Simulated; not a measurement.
System: AlCu3, space group P6_3/mmc, 8 atoms in the cell.

```cif
data_structure
_symmetry_space_group_name_H-M 'P 1'
_symmetry_Int_Tables_number 1
_cell_length_a 5.2196
_cell_length_b 5.2196
_cell_length_c 4.2399
_cell_angle_alpha 90.000
_cell_angle_beta 90.000
_cell_angle_gamma 120.000
_cell_volume 100.04
loop_
_atom_site_label
_atom_site_type_symbol
_atom_site_fract_x
_atom_site_fract_y
_atom_site_fract_z
_atom_site_occupancy
Al1 Al 0.66667 0.33333 0.25000 1
Al2 Al 0.33333 0.66667 0.75000 1
Cu1 Cu 0.33148 0.16574 0.75000 1
Cu2 Cu 0.83426 0.16574 0.75000 1
Cu3 Cu 0.83426 0.66852 0.75000 1
Cu4 Cu 0.66852 0.83426 0.25000 1
Cu5 Cu 0.16574 0.83426 0.25000 1
Cu6 Cu 0.16574 0.33148 0.25000 1
```

Method: DFT PBEsol, scalar-relativistic, plane waves, PAW, no spin polarisation, 12×12×10 k mesh.

What will the band structure and density of states look like? The path is Γ–M–K–Γ–A–L–H–A|L–M|H–K.

A metal: 5 bands cross the Fermi level along this path. The density of states at the Fermi level is about 2.6 per eV and cell (mean within 0.25 eV), or 0.33 per atom. By projected weight, the states within 0.3 eV of the Fermi level are Al (50 %) and Cu (50 %). The tallest peak in the window is at −2.6 eV; by projected weight it is Cu almost alone.

The cell is at −6 GPa in this functional.

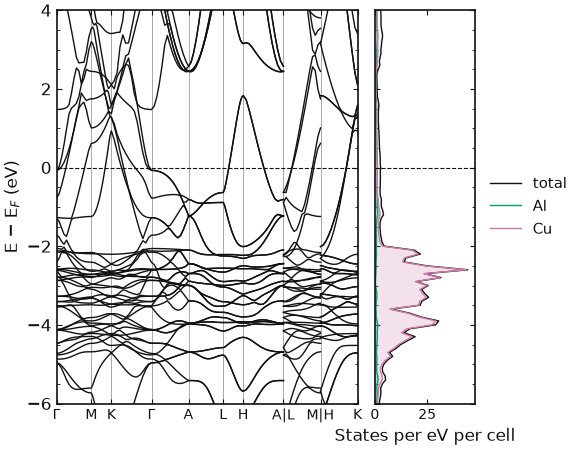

Band structure and density of states. Energies are counted from the Fermi level. The partial curves are projected on Löwdin-orthogonalised atomic shells.

Time and hardware: the PBEsol single point behind this (8 atoms in its input) needed 3.8 min of wall time on one thread of Intel Xeon Platinum 8259CL (Skylake/Cascade Lake), with a peak memory of 1.2 GiB. Launch command: `dft run input.yaml --threads 1 --pin off --max-ram 2560MiB --backend cpu --events-out ev --progress --plain --runs-dir out`. The host was shared, so the time is rough. The program was a development build.
